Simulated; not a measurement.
System: Zr$_{3}$Si$_{2}$.

Input file:

```
crystal:
  lattice:
    - [7.0655778271, 0.0, 0.0]
    - [0.0, 7.0655778271, 0.0]
    - [0.0, 0.0, 3.6444907296]
  atoms:
    - { symbol: Zr, position: [0.1744786434, 0.6744786434, 0.5] }
    - { symbol: Zr, position: [0.8255213566, 0.3255213566, 0.5] }
    - { symbol: Zr, position: [0.3255213566, 0.1744786434, 0.5] }
    - { symbol: Zr, position: [0.6744786434, 0.8255213566, 0.5] }
    - { symbol: Zr, position: [0.0, 0.0, -0.0246948083] }
    - { symbol: Zr, position: [0.5, 0.5, 0.0246948083] }
    - { symbol: Si, position: [0.6223900186, 0.1223900186, 0.0] }
    - { symbol: Si, position: [0.3776099814, 0.8776099814, 0.0] }
    - { symbol: Si, position: [0.8776099814, 0.6223900186, 0.0] }
    - { symbol: Si, position: [0.1223900186, 0.3776099814, 0.0] }
basis:
  ecutwfc: 420
kpoints:
  mp_grid: { grid: [6, 6, 12] }
hamiltonian:
  xc: pbesol
scf:
  occupations: { method: gaussian, width: 0.15 }
output:
  forces: true
  stress: true
  eigenvalues: true
  write_density: true
  write_potential: true
  elf: true
  volumetric_format: npy
```

Launched as:

```sh
dft run input.yaml --threads 2 --pin off --max-ram 5120MiB --backend cpu --events-out ev --progress --plain --runs-dir out
```

Below, planes, directions and counts refer to the conventional cell (a = 7.07 Å, b = 7.07 Å, c = 3.64 Å, α = 90.00°, β = 90.00°, γ = 90.00°).

Space group P42₁2; a cell that goes back to a database of computed crystals (as listed there, or changed since), not necessarily the ambient phase; not relaxed (largest force 0.5 eV/Å).

Theory: DFT PBEsol, scalar-relativistic, plane waves, PAW.

**What will maps of the valence pseudo-density and electron localisation function show?**

Si–Si (2.45 Å): ρ is about 0.42 e/Å³ halfway; the ELF peaks at about 0.75 between the atoms.
Zr–Si (2.81 Å): ρ is about 0.26 e/Å³ halfway; the ELF peaks at about 0.75 in the valence shell of Si, 0.9 Å from its nucleus, and is about 0.30 at the midpoint.

**Does the calculation give a band gap?**

It is metallic or semimetallic at this level of theory: no gap opens.

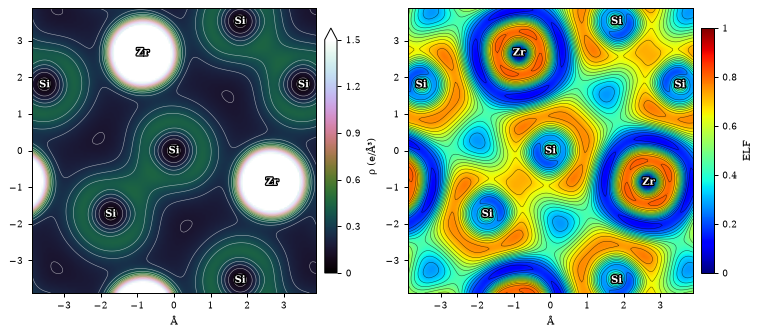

Computed valence pseudo-density and electron localisation function on the (001) plane of the conventional cell, in this order. 

In a PAW calculation such maps are meaningful between the atoms, not at the nuclei.

Run time: the PBEsol single point behind this (10 atoms in its input) took 52 s of wall time on 2 threads of Arm Neoverse V1, with a peak memory of 0.73 GiB. The host was shared, so the time is rough. The program was a development build.
